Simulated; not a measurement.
Nudged elastic band, with input and output: Al₁₆P₁₆F (charge −1) (part 3 of 3)

The same run, continued: Al₁₆P₁₆F (defect cell, 33 atoms in the cell, total charge −1); DFT PBEsol, scalar-relativistic, plane waves, PAW, no spin polarisation; cutoff 420 eV, 2×2×2 k-mesh, Gaussian smearing of 0.02 eV. The structure derives from a Materials Project entry. It belongs to a series of runs on one base structure; here: climbing-image band for the jump of F by 3.70 A.

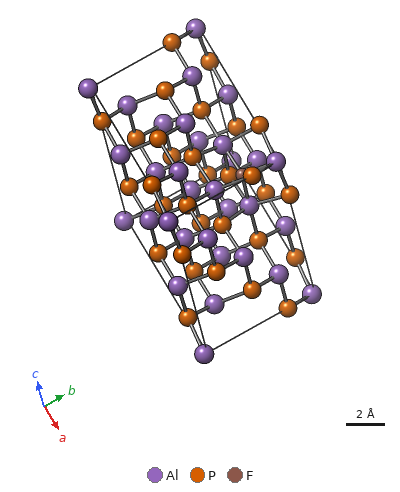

The structure as given in the input (ball-and-stick view of the cell of the calculation, seen at an oblique angle). An atom can appear more than once, as a periodic image.

The last band as extended XYZ, continued
```
33
Lattice="-5.4711 5.4711 -5.4711 5.4711 -5.4711 -5.4711 -5.4711 -5.4711 5.4711" Properties=species:S:1:pos:R:3:forces:R:3 image=3 energy=-21044.88313
Al   -2.7059   -0.0150   -2.7045    0.0009  -0.0001   0.0002
Al   -2.7059   -2.7045   -0.0150    0.0008   0.0002  -0.0001
Al   -2.8385   -5.4247    2.7559   -0.0015  -0.0006   0.0000
Al   -5.5981    2.5814   -2.5814   -0.0007  -0.0021   0.0021
Al   -2.8385    2.7559   -5.4247   -0.0015   0.0000  -0.0006
Al   -5.5399    0.0000    0.0000   -0.0009   0.0000   0.0000
Al   -5.5981   -2.5814    2.5814   -0.0007   0.0021  -0.0021
Al    2.7652   -5.4561   -2.7667    0.0009   0.0001  -0.0002
Al   -5.1695   -5.4711   -5.4711   -0.0076   0.0000   0.0000
Al   -2.8385   -2.7559   -5.5176   -0.0015   0.0000   0.0006
Al   -2.8385   -5.5176   -2.7559   -0.0015   0.0006   0.0000
Al   -0.0381   -2.7456   -2.7456    0.0021   0.0004   0.0004
Al    2.7652   -2.7667   -5.4561    0.0008  -0.0002   0.0001
Al    0.0015   -5.4711    0.0000    0.0000   0.0000   0.0000
Al   -5.5093   -2.7256   -2.7256    0.0021  -0.0004  -0.0004
Al    0.0015    0.0000   -5.4711    0.0000   0.0000   0.0000
P    -4.1002    1.3056   -1.3056    0.0013   0.0010  -0.0010
P    -4.1002   -1.3056    1.3056    0.0013  -0.0010   0.0010
P    -4.2570   -3.8785    3.8785   -0.0003  -0.0041   0.0041
P    -1.4177   -1.3638   -6.7933    0.0008  -0.0001  -0.0007
P    -4.2570    3.8785   -3.8785   -0.0003   0.0041  -0.0041
P    -1.4325   -4.0907   -4.0907   -0.0002  -0.0014  -0.0014
P    -1.4177   -6.7933   -1.3638    0.0008  -0.0007  -0.0001
P     1.3566   -4.1103   -1.3966   -0.0007  -0.0003  -0.0009
P     4.1958   -4.1495   -4.1495   -0.0025   0.0006   0.0006
P    -4.1145   -1.3608   -4.0745   -0.0007   0.0003   0.0009
P    -4.1145   -4.0745   -1.3608   -0.0007   0.0009   0.0003
P    -1.2754   -1.3216   -1.3216   -0.0025  -0.0006  -0.0006
P     1.3566   -1.3966   -4.1103   -0.0007  -0.0009  -0.0003
P    -1.4177   -4.1489    1.3638    0.0008   0.0007   0.0001
P    -6.9037   -1.3804   -1.3804   -0.0002   0.0014   0.0014
P    -1.4177    1.3638   -4.1489    0.0008   0.0001   0.0007
F    -3.3369   -5.4711   -5.4711    0.0111   0.0000   0.0000
33
Lattice="-5.4711 5.4711 -5.4711 5.4711 -5.4711 -5.4711 -5.4711 -5.4711 5.4711" Properties=species:S:1:pos:R:3:forces:R:3 image=4 energy=-21045.17765
Al   -2.7050   -0.0038   -2.7159    0.0017   0.0320   0.0035
Al   -2.7050   -2.7159   -0.0038    0.0017   0.0035   0.0320
Al   -2.8317   -5.4557    2.8457    0.0073  -0.0194   0.1264
Al   -5.5953    2.5961   -2.5872    0.0042   0.0347   0.0117
Al   -2.8317    2.8457   -5.4557    0.0073   0.1264  -0.0194
Al   -5.5129   -0.0276   -0.0276    0.0310  -0.0155  -0.0155
Al   -5.5953   -2.5872    2.5961    0.0042   0.0117   0.0347
Al    2.7596   -5.4490   -2.7572   -0.0060   0.0269   0.0290
Al   -5.2223   -5.5039   -5.5039   -0.0650  -0.0216  -0.0216
Al   -2.8286   -2.7229   -5.5178    0.0117   0.0569   0.0182
Al   -2.8286   -5.5178   -2.7229    0.0117   0.0182   0.0569
Al   -0.0599   -2.7748   -2.7748   -0.0251  -0.0174  -0.0174
Al    2.7596   -2.7572   -5.4490   -0.0060   0.0290   0.0269
Al    0.0006   -5.4591    0.0039   -0.0026   0.0327   0.0228
Al   -5.4522   -2.7690   -2.7690    0.0707  -0.0339  -0.0339
Al    0.0006    0.0038   -5.4591   -0.0026   0.0228   0.0327
P    -4.0935    1.3188   -1.3129    0.0083   0.0341   0.0089
P    -4.0935   -1.3129    1.3188    0.0083   0.0090   0.0341
P    -4.2485   -3.8516    3.9324    0.0099   0.0489   0.0835
P    -1.4085   -1.3562   -6.7953    0.0112   0.0272   0.0154
P    -4.2485    3.9324   -3.8516    0.0099   0.0835   0.0489
P    -1.4671   -4.1430   -4.1430   -0.0420  -0.0454  -0.0454
P    -1.4085   -6.7953   -1.3562    0.0112   0.0154   0.0272
P     1.3540   -4.0879   -1.3913   -0.0034   0.0451   0.0241
P     4.1811   -4.1609   -4.1609   -0.0182   0.0039   0.0039
P    -4.1007   -1.3503   -4.0872    0.0165   0.0303   0.0031
P    -4.1007   -4.0872   -1.3503    0.0165   0.0031   0.0303
P    -1.2987   -1.3483   -1.3483   -0.0288  -0.0142  -0.0142
P     1.3540   -1.3913   -4.0879   -0.0034   0.0241   0.0451
P    -1.4289   -4.1603    1.3857   -0.0132   0.0044   0.0444
P    -6.7838   -1.4311   -1.4311    0.1447  -0.0432  -0.0432
P    -1.4289    1.3857   -4.1603   -0.0132   0.0444   0.0044
F    -3.4706   -5.9496   -5.9495   -0.1588  -0.5574  -0.5574
33
Lattice="-5.4711 5.4711 -5.4711 5.4711 -5.4711 -5.4711 -5.4711 -5.4711 5.4711" Properties=species:S:1:pos:R:3:forces:R:3 image=5 energy=-21045.96667
Al   -2.7108    0.0070   -2.7306   -0.0075   0.0355  -0.0003
Al   -2.7108   -2.7306    0.0070   -0.0075  -0.0003   0.0355
Al   -2.8364   -5.5153    2.8880   -0.0061  -0.0609   0.0780
Al   -5.5710    2.6286   -2.6305    0.0330   0.0644  -0.0389
Al   -2.8364    2.8880   -5.5153   -0.0061   0.0778  -0.0608
Al   -5.4726   -0.0248   -0.0248    0.0542   0.0242   0.0242
Al   -5.5710   -2.6305    2.6286    0.0330  -0.0389   0.0644
Al    2.7578   -5.4490   -2.7514   -0.0021   0.0205   0.0279
Al   -5.2660   -5.5413   -5.5413   -0.0609  -0.0303  -0.0302
Al   -2.7923   -2.7030   -5.4998    0.0497   0.0465   0.0446
Al   -2.7923   -5.4998   -2.7029    0.0497   0.0446   0.0466
Al   -0.0567   -2.7811   -2.7811    0.0044   0.0115   0.0115
Al    2.7578   -2.7515   -5.4490   -0.0021   0.0279   0.0205
Al   -0.0033   -5.4542    0.0091   -0.0063   0.0273   0.0278
Al   -5.4287   -2.7899   -2.7898    0.0327  -0.0086  -0.0086
Al   -0.0033    0.0091   -5.4542   -0.0063   0.0278   0.0273
P    -4.0871    1.3422   -1.3317    0.0088   0.0525  -0.0055
P    -4.0871   -1.3317    1.3422    0.0088  -0.0055   0.0525
P    -4.1974   -3.8824    4.0064    0.0691  -0.0219   0.1208
P    -1.3897   -1.3517   -6.8085    0.0256   0.0261   0.0024
P    -4.1974    4.0064   -3.8823    0.0691   0.1208  -0.0220
P    -1.4515   -4.1550   -4.1549    0.0212   0.0032   0.0032
P    -1.3896   -6.8085   -1.3517    0.0256   0.0024   0.0261
P     1.3521   -4.0994   -1.3904   -0.0030   0.0052   0.0212
P     4.1697   -4.1675   -4.1675   -0.0169   0.0113   0.0113
P    -4.0955   -1.3458   -4.0955    0.0070   0.0262   0.0090
P    -4.0955   -4.0955   -1.3457    0.0070   0.0090   0.0262
P    -1.3463   -1.3703   -1.3703   -0.0648  -0.0095  -0.0095
P     1.3521   -1.3905   -4.0994   -0.0030   0.0212   0.0052
P    -1.4356   -4.1690    1.4043   -0.0091   0.0087   0.0454
P    -6.7110   -1.4239   -1.4239    0.0991   0.0298   0.0298
P    -1.4357    1.4043   -4.1690   -0.0091   0.0455   0.0086
F    -3.7578   -6.4023   -6.4022   -0.3869  -0.5943  -0.5944
33
Lattice="-5.4711 5.4711 -5.4711 5.4711 -5.4711 -5.4711 -5.4711 -5.4711 5.4711" Properties=species:S:1:pos:R:3:forces:R:3 image=6 energy=-21046.31067
Al   -2.7401    0.0245   -2.7608    0.0006   0.0007  -0.0005
Al   -2.7401   -2.7610    0.0247    0.0005  -0.0004   0.0006
Al   -2.8514   -5.5888    2.8625    0.0045   0.0051   0.0044
Al   -5.5115    2.6948   -2.7145   -0.0029  -0.0021  -0.0012
Al   -2.8506    2.8617   -5.5881    0.0044   0.0045   0.0050
Al   -5.4436    0.0091    0.0090   -0.0013   0.0050   0.0050
Al   -5.5114   -2.7142    2.6949   -0.0028  -0.0014  -0.0022
Al    2.7592   -5.4777   -2.7594    0.0012   0.0004  -0.0010
Al   -5.3521   -5.5801   -5.5803    0.0054   0.0037   0.0037
Al   -2.7276   -2.7096   -5.4636    0.0055  -0.0017   0.0054
Al   -2.7277   -5.4637   -2.7097    0.0055   0.0055  -0.0016
Al    0.0302   -2.7062   -2.7062   -0.0036  -0.0033  -0.0034
Al    2.7593   -2.7595   -5.4778    0.0011  -0.0008   0.0006
Al   -0.0261   -5.4767    0.0258   -0.0013   0.0001   0.0010
Al   -5.4473   -2.7753   -2.7753   -0.0013  -0.0020  -0.0021
Al   -0.0260    0.0257   -5.4769   -0.0012   0.0010   0.0003
P    -4.0969    1.3669   -1.3670    0.0009   0.0016  -0.0012
P    -4.0969   -1.3669    1.3669    0.0012  -0.0012   0.0016
P    -4.1186   -3.9867    4.0900   -0.0071   0.0054  -0.0074
P    -1.3683   -1.3623   -6.8376    0.0015   0.0008  -0.0018
P    -4.1186    4.0899   -3.9871   -0.0073  -0.0076   0.0047
P    -1.3639   -4.0990   -4.0990   -0.0028  -0.0031  -0.0031
P    -1.3683   -6.8375   -1.3624    0.0014  -0.0016   0.0011
P     1.3519   -4.1831   -1.3821    0.0002   0.0046   0.0000
P     4.1532   -4.1607   -4.1607   -0.0018  -0.0002  -0.0002
P    -4.1011   -1.3618   -4.1046   -0.0017   0.0005   0.0019
P    -4.1010   -4.1046   -1.3619   -0.0014   0.0018   0.0006
P    -1.4447   -1.3821   -1.3819    0.0026  -0.0001   0.0002
P     1.3519   -1.3823   -4.1833    0.0003  -0.0001   0.0038
P    -1.4294   -4.1646    1.4220    0.0003  -0.0007  -0.0016
P    -6.7179   -1.3815   -1.3813    0.0029  -0.0076  -0.0075
P    -1.4290    1.4216   -4.1642    0.0003  -0.0016  -0.0006
F    -4.0348   -6.7788   -6.7799   -0.0040  -0.0055  -0.0045
```

The run was set up as follows.

The input
```yaml
crystal:
  lattice:
    - [-5.4711284545, 5.4711284545, -5.4711284545]
    - [5.4711284545, -5.4711284545, -5.4711284545]
    - [-5.4711284545, -5.4711284545, 5.4711284545]
  atoms:
    - { symbol: Al, position: [0.495665534, 0.2472272896, 0.2472459272] }
    - { symbol: Al, position: [0.2472254457, 0.2472085588, 0.4956495219] }
    - { symbol: Al, position: [0.0016389723, 0.2530362744, 0.7499560143] }
    - { symbol: Al, position: [0.7499623441, -0.0017661843, 0.2556242047] }
    - { symbol: Al, position: [0.7499523439, 0.2530591595, 0.0016424819] }
    - { symbol: Al, position: [0.4983085718, 0.0016567399, 0.4983124729] }
    - { symbol: Al, position: [0.2556130746, -0.0017961611, 0.7499645612] }
    - { symbol: Al, position: [-0.001886804, 0.7499352471, 0.2526589661] }
    - { symbol: Al, position: [0.979146165, 0.9800613744, 0.9791591454] }
    - { symbol: Al, position: [0.749821222, 0.7508341842, 0.5220433887] }
    - { symbol: Al, position: [0.5221901096, 0.7508440179, 0.7498343318] }
    - { symbol: Al, position: [0.2441962317, 0.4927426444, 0.2441982638] }
    - { symbol: Al, position: [0.2526746972, 0.7499343919, -0.0019137015] }
    - { symbol: Al, position: [0.0047461112, 0.5018464079, 0.5018782035] }
    - { symbol: Al, position: [0.749919594, 0.505369444, 0.749923235] }
    - { symbol: Al, position: [0.5018468985, 0.5018180426, 0.0047193346] }
    - { symbol: P, position: [0.4993317436, 2.6123e-06, 0.2494965683] }
    - { symbol: P, position: [0.2494893681, -2.6123e-06, 0.4993378122] }
    - { symbol: P, position: [0.0120178473, 0.0093922666, 0.7501623733] }
    - { symbol: P, position: [0.7500376559, 0.7493559466, 0.2605137371] }
    - { symbol: P, position: [0.7501815706, 0.0094426383, 0.0120560867] }
    - { symbol: P, position: [0.4877068792, 0.7475170191, 0.487687708] }
    - { symbol: P, position: [0.2605882564, 0.749357132, 0.7500354388] }
    - { symbol: P, position: [-0.0003227329, 0.5004338921, 0.2503402589] }
    - { symbol: P, position: [0.0057362181, 0.7473962992, 0.0057206186] }
    - { symbol: P, position: [0.7501450135, 0.4914022306, 0.4941624377] }
    - { symbol: P, position: [0.4941444653, 0.4913642779, 0.7501293017] }
    - { symbol: P, position: [0.2402016234, 0.2395164357, 0.2401992123] }
    - { symbol: P, position: [0.2503302913, 0.5004271521, -0.0003230806] }
    - { symbol: P, position: [0.0005412127, 0.2506242762, 0.5001741675] }
    - { symbol: P, position: [0.7500424038, 0.250795889, 0.7500400459] }
    - { symbol: P, position: [0.500161106, 0.2506201413, 0.0005450734] }
    - { symbol: F, position: [0.7491295095, 0.7608886026, 0.7492237583] }
total_charge: -1
basis:
  ecutwfc: 420
  xc_grid: 2
kpoints:
  mp_grid: { grid: [2, 2, 2], shift: [0.5, 0.5, 0.5] }
hamiltonian:
  xc: pbesol
scf:
  occupations: { method: gaussian, width: 0.02 }
output:
  forces: true
neb:
  images: 5
  f_tol: 0.05
  max_iterations: 70
  order_check: false
  final_atoms:
    - { symbol: Al, position: [0.502723719, 0.2500647529, 0.2481779489] }
    - { symbol: Al, position: [0.2481519066, 0.2500656081, 0.5027403053] }
    - { symbol: Al, position: [-0.0010096861, 0.2491559821, 0.7713460918] }
    - { symbol: Al, position: [0.7517607223, 0.0017961611, 0.2574092357] }
    - { symbol: Al, position: [0.7712092045, 0.2491658158, -0.0010129622] }
    - { symbol: Al, position: [0.496655733, -0.0016567399, 0.4966518319] }
    - { symbol: Al, position: [0.2573903891, 0.0017661843, 0.7517285285] }
    - { symbol: Al, position: [1.86377e-05, 0.7527727104, 0.2484382445] }
    - { symbol: Al, position: [0.999097771, 1.0199386256, 0.9990847906] }
    - { symbol: Al, position: [0.7485833224, 0.7469408405, 0.4968931844] }
    - { symbol: Al, position: [0.4969197399, 0.7469637256, 0.7486026979] }
    - { symbol: Al, position: [0.244553791, 0.494630556, 0.24455015] }
    - { symbol: Al, position: [0.2484409631, 0.7527914412, 1.68869e-05] }
    - { symbol: Al, position: [3.17956e-05, 0.4981535921, 0.5028997033] }
    - { symbol: Al, position: [0.7514556193, 0.5072573556, 0.7514535873] }
    - { symbol: Al, position: [0.5029012921, 0.4981819574, 2.88559e-05] }
    - { symbol: P, position: [0.4993404245, 2.6123e-06, 0.2494919804] }
    - { symbol: P, position: [0.249493956, -2.6123e-06, 0.4993291313] }
    - { symbol: P, position: [0.0026134484, -0.0094426383, 0.7407389323] }
    - { symbol: P, position: [0.749924932, 0.7493798587, 0.2495409646] }
    - { symbol: P, position: [0.7407701067, -0.0093922666, 0.0026255807] }
    - { symbol: P, position: [0.4992441569, 0.749204111, 0.4992465148] }
    - { symbol: P, position: [0.2495498912, 0.7493757238, 0.7499169364] }
    - { symbol: P, position: [0.002760207, 0.5085977694, 0.2587427829] }
    - { symbol: P, position: [0.0006827766, 0.7604835643, 0.0006851877] }
    - { symbol: P, position: [0.7499063668, 0.4995661079, 0.499243375] }
    - { symbol: P, position: [0.4992497674, 0.4995728479, 0.7499031392] }
    - { symbol: P, position: [0.2583243194, 0.2526037008, 0.2583399189] }
    - { symbol: P, position: [0.2587650238, 0.5086357221, 0.0027801874] }
    - { symbol: P, position: [0.0006783068, 0.250642868, 0.5112311244] }
    - { symbol: P, position: [0.7401706889, 0.2524829809, 0.7401898601] }
    - { symbol: P, position: [0.5111577905, 0.2506440534, 0.0006817093] }
    - { symbol: F, position: [0.9883351557, 1.2391113974, 0.9882409069] }
```

Command:
```bash
dft run input.yaml --threads 4 --pin off --max-ram 10240MiB --backend cpu --events-out ev --progress --plain --runs-dir out
```

Results in brief

- outcome: converged
- highest image above the start: 1.427 eV
- highest image above the end: 1.427 eV
- electrons treated: 136
- hardware: 4 threads of Arm Neoverse V2, 24 GiB of memory available, shared host
- wall time: 10 min (CPU time 27 min)
- peak memory: 2.9 GiB

The cell is charged and computed with a neutralising background, so its energy and pressure depend on the cell and aren't those of a real crystal. The order of the saddle point was not checked.
